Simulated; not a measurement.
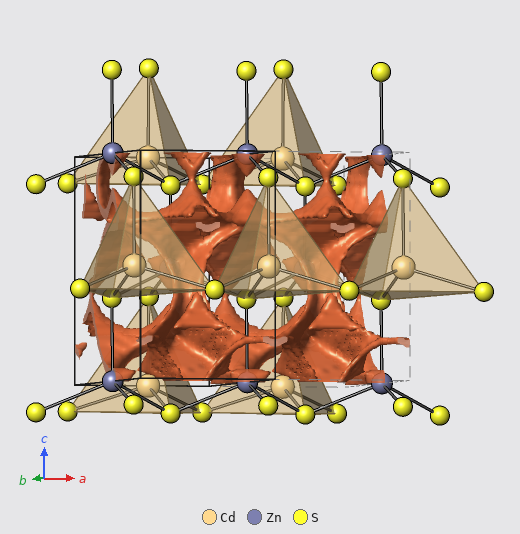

Bond-valence mismatch map for Zn2+ in ZnCdS2 in space group Pmn2_1: the orange surface encloses the points where |V − 2| < 0.1 v.u. (2×1×1 cells, view from a free direction). Pale faces close the region where the drawn box cuts it.

At each point the valence sum V of a Zn2+ ion is computed from the anions within 5 Å (s = exp((R0 − d)/b), R0 fitted to published crystal structures with b = 0.37 Å; R0: Zn2+–S 2.088 Å). Points too close to the other cations are excluded (2.1 Å from Cd). The other Zn2+ ions are ignored. This is an empirical screen for pathways, not an energy calculation.

Source of the atomic positions: the geometry relaxed with DFT PBE, scalar-relativistic, plane waves, PAW.

```xyz
8
Lattice="3.9958 0.0000 0.0000 0.0000 7.0315 0.0000 0.0000 0.0000 6.5262" Properties=species:S:1:pos:R:3 pbc="T T T"
Cd    1.9979    6.3767    6.5103
Zn    0.0000    2.9685    6.5237
Zn    1.9979    4.0630    3.2606
Cd    0.0000    0.6548    3.2472
S     1.9979    6.2966    2.5302
S     0.0000    3.0639    2.3830
S     1.9979    3.9676    5.6461
S     0.0000    0.7348    5.7933
```

What pathways for Zn2+ does the map suggest at this level (counting the regions that come within 0.6 Å of a Zn site)?

The regions form a two-dimensional network in layers parallel to (010).

At which mismatch do paths open?

Already below about 0.06 v.u. the regions form a two-dimensional network in layers parallel to (010). From a mismatch of about 0.25 v.u. the regions form a three-dimensional network. These are grid estimates, good to about 0.1 v.u.

What is the valence sum at the Zn sites themselves?

1.81 v.u., against the formal 2.

Timing: the PBE cell relaxation behind this (8 atoms in its input) took 5.3 min of wall time on one thread of Arm Neoverse V1, with a peak memory of 0.59 GiB. Launch command: `dft run input.yaml --threads 1 --pin off --max-ram 2560MiB --backend cpu --events-out ev --progress --plain --runs-dir out`. The host was shared, and the program was a development build.
